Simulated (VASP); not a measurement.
System: Se, space group Pm-3m (No. 221).

Starting cell:
```
CELL_PARAMETERS angstrom
2.81056 0.00000 0.00000
0.00000 2.81056 0.00000
0.00000 0.00000 2.81056
ATOMIC_POSITIONS crystal
Se 0.00000 0.00000 0.00000
```

How it was computed, with VASP 6.6.1: plane-wave DFT, no spin polarisation; energies at scaled volumes of the given cell, shape and fractions fixed, counted from the fit's minimum, third-order Birch-Murnaghan fit. Level: PBE.

- k mesh: 9×9×9
- occupations: Fermi–Dirac
- smearing width: 0.05 eV
- potentials: VASP PAW PBE potentials, recommended
- wave cutoff: 520 eV

Describe the result: the energy and pressure against volume. The volume takes the values 20.87, 21.31, 21.76, 22.20, 22.65, 23.09, 23.53 Å³/atom.

A third-order Birch–Murnaghan fit gives V0 = 22.83 Å³/atom, B0 = 69.2 GPa and B′ = 4.3. The energy is 42.39 meV/atom at volume 20.87 Å³/atom and 4.49 meV/atom at 23.53 Å³/atom; the lowest computed point is at volume 22.65 Å³/atom (0.31 meV/atom), in a single well. The pressure falls from 7.52 GPa at volume 20.87 Å³/atom to −1.98 GPa at 23.53 Å³/atom, and changes sign near 22.83 Å³/atom.

```
volume (Å³/atom)  energy (meV/atom)  pressure (GPa)
           20.87              42.39            7.52
           21.31              24.41            5.49
           21.76              11.75            3.67
           22.20               3.87            2.04
           22.65               0.31            0.56
           23.09               0.64           -0.78
           23.53               4.49           -1.98
```

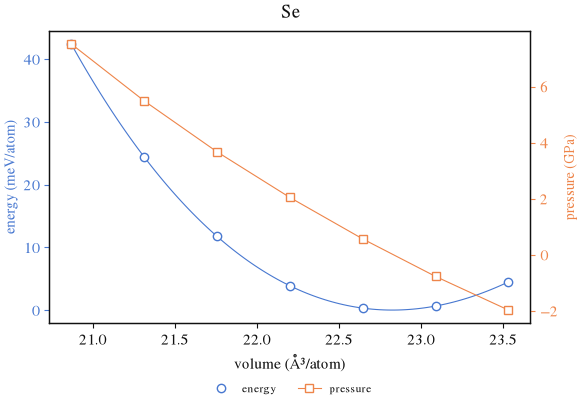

Wall times: PBE single point, 6.2 s; PBE equation of state (7 runs), 6.7 to 55 s each. They ran on one MPI rank of AMD EPYC 7R43 (Zen 3). Launch command: `mpirun -np 1 vasp_std > vasp.out`. Each time covers all that its run computed. The hosts were shared, so the times are rough.
